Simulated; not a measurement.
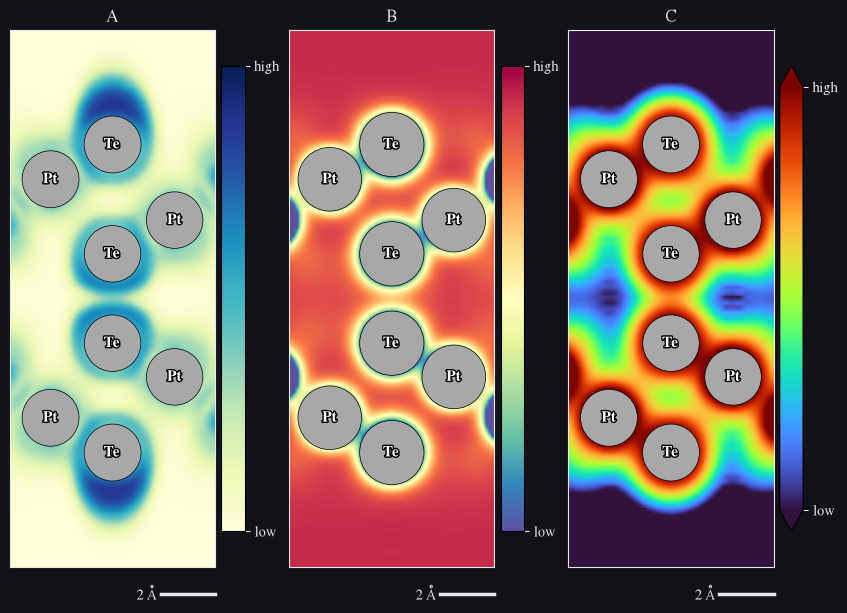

TePt (slab): 3 fields on the (110) plane of the calculation cell, a cut from vacuum to vacuum, with unlabelled colour scales. Grey discs cover the atomic cores.

A point of a scan over the structure, not its minimum; PAW files of the earlier set (soft_1).

Theory: DFT PBE+D3(BJ), scalar-relativistic, plane waves, PAW.

```cif
data_structure
_symmetry_space_group_name_H-M 'P 1'
_symmetry_Int_Tables_number 1
_cell_length_a 3.9426
_cell_length_b 3.9426
_cell_length_c 25.5723
_cell_angle_alpha 90.000
_cell_angle_beta 90.000
_cell_angle_gamma 120.000
_cell_volume 344.24
loop_
_atom_site_label
_atom_site_type_symbol
_atom_site_fract_x
_atom_site_fract_y
_atom_site_fract_z
_atom_site_occupancy
Te1 Te 0.00000 0.00000 0.17597 1
Pt1 Pt 0.66667 0.33333 0.22586 1
Pt2 Pt 0.33333 0.66667 0.28449 1
Te2 Te 0.00000 0.00000 0.33286 1
Te3 Te 0.00000 0.00000 0.46108 1
Pt3 Pt 0.33333 0.66667 0.50945 1
Pt4 Pt 0.66667 0.33333 0.56808 1
Te4 Te 0.00000 0.00000 0.61797 1
```

> Which field does each panel show? The fields are: electron localisation function, electrostatic potential energy of an electron and valence pseudo-density.

Panel A: electron localisation function. Panel B: electrostatic potential energy of an electron (low next to the atoms, rising into the space between them). Panel C: valence pseudo-density. From the grid: Te–Pt (2.59 Å): the density is about 0.55 e/Å³ at the midpoint; the ELF is about 0.45 at the midpoint.

Time and hardware: the PBE+D3(BJ) relaxation behind this (8 atoms in its input) needed 5.2 min of wall time on one thread of Arm Neoverse V1, with a peak memory of 0.65 GiB. Command: `dft run input.yaml --threads 1 --pin off --max-ram 3072MiB --backend cpu --events-out ev --progress --plain --runs-dir out`. The host was shared, and the program was a development build.
